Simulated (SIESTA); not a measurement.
# Si: 7 runs along one coordinate

System: Si (Fmmm, 4 atoms in the cell).
Method: Kohn-Sham DFT of a periodic cell, LDA, PseudoDojo 0.4 standard, converted to PSML, no spin polarisation (SIESTA 5.4.2).

The 7 runs differ only in the geometry, by an even scaling of the cell at fixed fractional positions. The structure derives from a Materials Project entry.

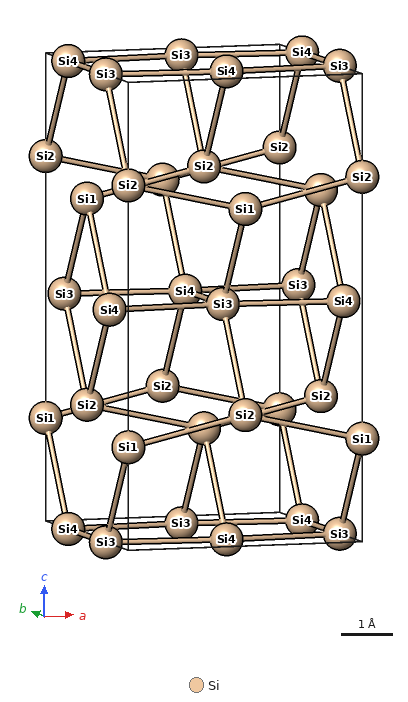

Figure 1. The structure of run 4 (ball-and-stick view of the cell 4 times as large as that of the calculation, set on its symmetry axes, seen slightly off an axis; atoms are numbered from 1 in the order of the input). An atom can appear more than once, as a periodic image.

## Input of run 4
```
SystemName                      Si
SystemLabel                     Si
NumberOfSpecies                 1
NumberOfAtoms                   4
%block ChemicalSpeciesLabel
  1  14 Si
%endblock ChemicalSpeciesLabel

LatticeConstant                 1.0 Ang
%block LatticeVectors
     0.0000000000     2.6598984800     4.6432435421
     2.4222677723     0.0000000000     4.6432435421
     2.4222677723     2.6598984800     0.0000000000
%endblock LatticeVectors
AtomicCoordinatesFormat         Fractional
%block AtomicCoordinatesAndAtomicSpecies
     0.2202307000     0.2202307000     0.7797693000  1  Si
     0.7797693000     0.7797693000     0.2202307000  1  Si
     0.2726057200     0.7273942800     0.2726057200  1  Si
     0.7273942800     0.2726057200     0.7273942800  1  Si
%endblock AtomicCoordinatesAndAtomicSpecies

%block kgrid.MonkhorstPack
    8   0   0  0.0
    0   8   0  0.0
    0   0   8  0.0
%endblock kgrid.MonkhorstPack
XC.Functional                   LDA
XC.Authors                      PW92
PAO.BasisSize                   DZP
PAO.EnergyShift                 0.003 Ry
Mesh.Cutoff                     500 Ry
OccupationFunction              FD
ElectronicTemperature           0.05 eV
MaxSCFIterations                120
SCF.MustConverge                false
SCF.Mixer.Method                Pulay
SCF.Mixer.Weight                0.25
SCF.Mixer.History               8
SCF.DM.Tolerance                5.0e-05
SCF.H.Tolerance                 1.0e-03 eV
WriteForces                     true
Charge.Mulliken                 end
BandLinesScale                  ReciprocalLatticeVectors
%block BandLines
    1    0.000000   0.000000   0.000000  \Gamma
   10    0.500000   0.000000   0.500000  Y
    3    0.500000   0.110710   0.610710  C
   13    0.030583   0.500000   0.530583  D
    2    0.000000   0.500000   0.500000  X
   12    0.000000   0.000000   0.000000  \Gamma
    6    0.500000   0.500000   0.000000  Z
   10    0.969417   0.500000   0.469417  D1
    2    0.906805   0.406805   0.500000  H
    6    0.500000   0.110710   0.610710  C
    1    0.500000   0.889290   0.389290  C1
    9    0.500000   0.500000   0.000000  Z
    1    0.000000   0.500000   0.500000  X
    2    0.093195   0.593195   0.500000  H1
    1    0.906805   0.406805   0.500000  H
    5    0.500000   0.000000   0.500000  Y
    1    0.500000   0.500000   0.500000  L
    8    0.000000   0.000000   0.000000  \Gamma
%endblock BandLines
```

Command:
```bash
siesta < Si.fdf > Si.out 2>&1
```

Run 3 has the same physical settings and fractional positions; its lattice vectors (Å) are:
```
   0.000000    2.642046    4.612080
   2.406010    0.000000    4.612080
   2.406010    2.642046    0.000000
```

## Results, with one run withheld

| run | volume per atom (Å³) | free energy per atom, from the lowest run given (meV) | pressure (GPa) |
| --- | --- | --- | --- |
| 1 | 14.061 | 20.66 | 7.82 |
| 2 | 14.360 | 8.84 | 4.92 |
| 3 | 14.659 | ? | ? |
| 4 | 14.958 | 0.00 | 0.01 |
| 5 | 15.257 | 1.96 | −2.06 |
| 6 | 15.557 | 7.59 | −3.92 |
| 7 | 15.856 | 16.52 | −5.60 |

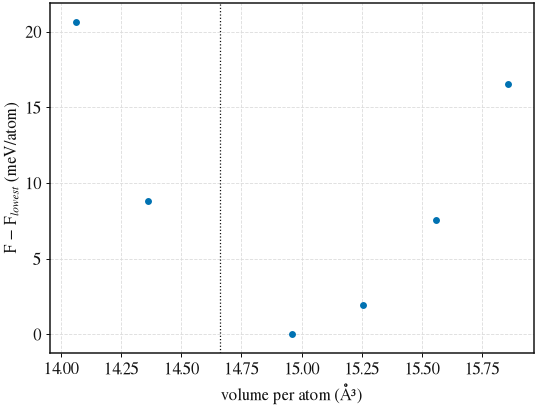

Figure 2. Free energy per atom of the runs given; the dotted line marks run 3.

Fit the runs given and predict run 3.

A cubic polynomial in V^(−2/3) (the Birch–Murnaghan form), fitted to the 6 runs given, misses them by at most 0.01 meV per atom. With x = V^(−2/3) − 0.16452 Å⁻², it reads F = 0.014043 − 163.88 x + 4.238e+05 x² + 6.6154e+05 x³ (meV per atom). At run 3 it gives 2.14 meV per atom, and the run itself gives 2.13. The slope of the fit gives a pressure −dF/dV of 2.32 GPa there, and the run prints 2.33 GPa. The fit has its minimum at 14.959 Å³ per atom, where V d²F/dV² gives 110 GPa. Cell shape and fractional positions are held, so this is the stiffness under even scaling; the relaxed bulk modulus wasn't computed.

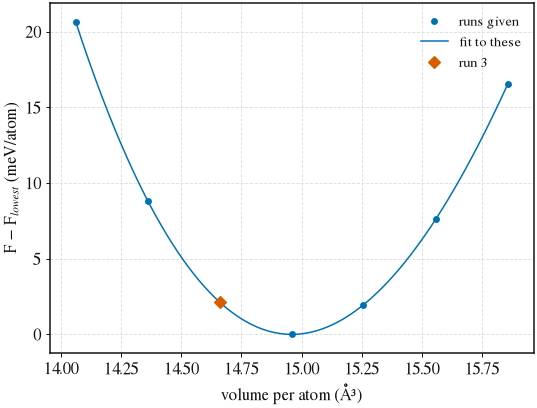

Figure 3. The fit and the withheld run.

## Some lines of the output (run 3)
```
[...]
outcell: Cell volume (Ang**3)        :     58.6361
stepf: Fermi-Dirac step function
siesta: Etot    =      -462.578947
siesta: FreeEng =      -462.591839
        iscf     Eharris(eV)        E_KS(eV)     FreeEng(eV)     dDmax    Ef(eV) dHmax(eV)
siesta: E_KS(eV) =             -462.6062
siesta: E_KS - E_eggbox =      -462.6062
siesta: Etot    =      -462.606189
siesta: FreeEng =      -462.618931
siesta:         Fermi =      -5.900644
siesta: Cell volume =         58.636055 Ang**3
    Orbital volume contribution        =           4.551598 eV
```

Notes: Points of doubt noted for this run: mulliken charges of long orbitals. With a small basis of atomic orbitals these values can differ much from converged plane-wave results.

Wall-clock times with 4 atoms in the input: LDA single point (6 runs), 1.8 to 2.5 min each; LDA band structure, 2.2 min. They ran on one thread of Arm Neoverse V2. Launch command of the longest: `siesta Si.fdf > Si.out 2>&1`. The times give a sense of scale, and aren't a controlled comparison. The hosts were shared with other jobs, which can slow a run.
